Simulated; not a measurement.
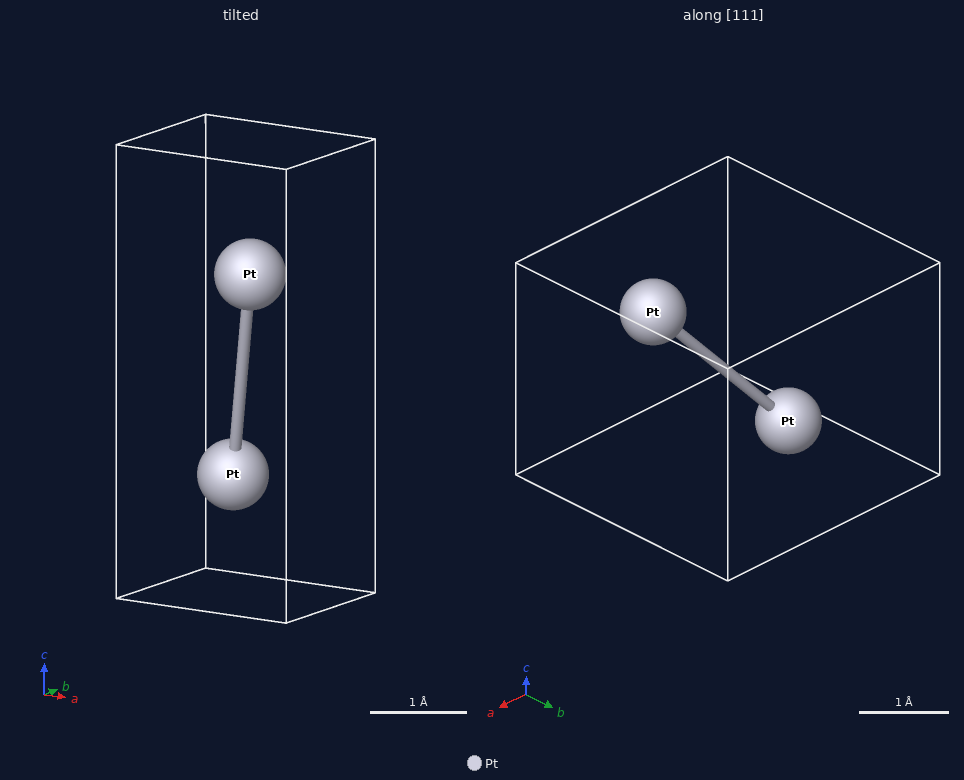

View slightly off an axis and along [111], drawn as a ball-and-stick model. One unit cell is framed, with atoms on its boundary repeated. Cell: a = 2.761 Å, b = 2.761 Å, c = 4.792 Å, α = 90.00°, β = 90.00°, γ = 120.00°.

The element is platinum. Strictly the space group is P-1 (No. 2, within 0.01 Å). It is a distorted form of a primitive hexagonal structure, space group P6_3/mmc (No. 194) within 0.45 Å: hexagonal close-packed (Mg type). The cell holds two atoms. Pt is coordinated by twelve Pt in a distorted anticuboctahedral arrangement at about 2.8 to 3.0 Å. The bonds build a three-dimensional framework.

The structure was taken from a structure listed in the Materials Project. The cell was then strained or its atoms displaced on purpose. The program was used for an electronic-structure calculation on it.

At this level of theory the cell isn't at rest (stretched, at -10 GPa and force components up to 0.9 eV/Å), so its distances can differ from those at equilibrium, the more so the softer the solid.

Timing: the PBEsol single point behind this (2 atoms in its input) needed 53 s (wall time) on one thread (processor not recorded). Launch command: `dft run input.yaml --threads 1 --pin off --max-ram 1331MiB --backend cpu --events-out ev --progress --plain --runs-dir out`. The program was a development build.
